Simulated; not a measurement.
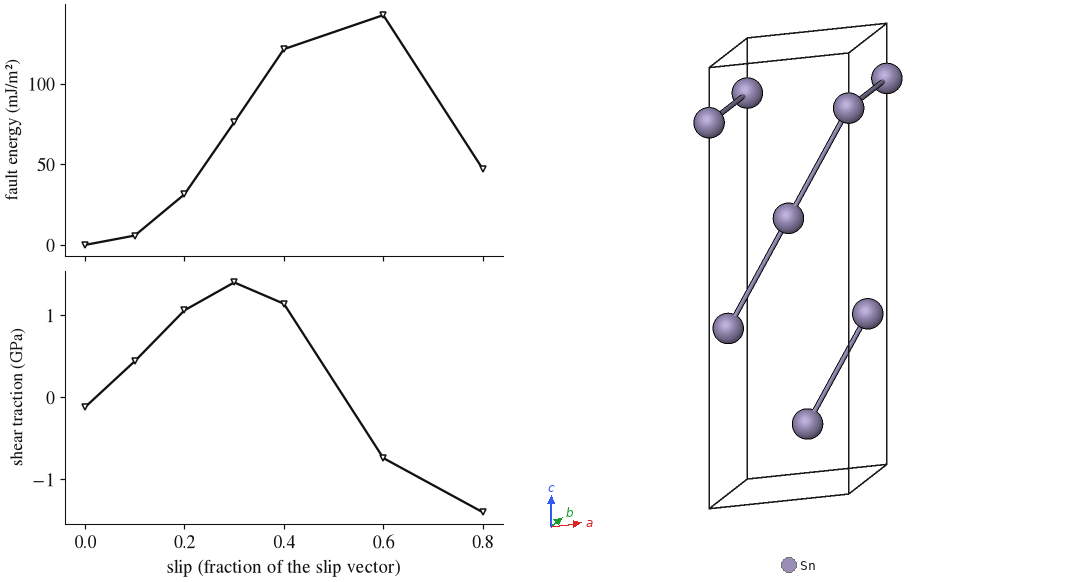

The figure shows the fault energy and shear traction against slip for Sn, space group I4/mmm (No. 139). The cell is drawn beside the plot.

Starting cell:
```yaml
crystal:
  lattice:
    - [-1.62111, 1.62111, -2.59952]
    - [-3.24223, 0.00000, 0.00000]
    - [0.00000, 9.72668, 5.19903]
  atoms:
    - { symbol: Sn, position: [0.00000, 0.00000, 0.87500] }
    - { symbol: Sn, position: [0.50000, 0.75000, 0.12500] }
    - { symbol: Sn, position: [0.00000, 0.50000, 0.37500] }
    - { symbol: Sn, position: [0.50000, 0.25000, 0.62500] }
```

How it was computed, with an electronic-structure code: rigid slide of a crystal across a plane by tilting cell vector c, one fault a cell, unrelaxed, by plane-wave density functional theory with PAW datasets, free energies less that of the undisturbed cell; scalar-relativistic. Level: r2SCAN, no spin polarisation.

| setting | value |
| --- | --- |
| wave cutoff | 500 eV |
| k mesh | 19×20×6 |
| occupations | Gaussian |
| smearing width | 0.15 eV |
| k shift | (0, 0, 0) (mesh steps) |
| start | relaxed |
| height of the cut | 0 (fraction of cell vector c) |
| slip vector | (1, 0) (multiples of cell vectors a and b) |

Question: How high is the barrier to slip, and is there a metastable fault?

Answer: The highest fault energy among the points, a lower bound to the barrier to rigid slip along this vector, is 142 mJ/m² at slip 0.6; no local minimum, hence no metastable fault, shows among the points.

Question: What does the shear traction do across the range?

Answer: It goes from −0.12 GPa at slip 0.0 to −1.40 GPa at 0.8, not monotonically, with a high of 1.40 GPa at 0.3.

Cost: 7 of the runs behind this (r2SCAN single point; inputs of 4 atoms) took 90 s to 2.1 min of wall time each (median 94 s), on 2 threads of AMD EPYC 9R45 (Zen 5). Launch command: `dft run input.yaml --threads 2 --pin off --max-ram 5120MiB --backend cpu --events-out ev --progress --plain --runs-dir out`. The hosts were shared, and the program was a development build.
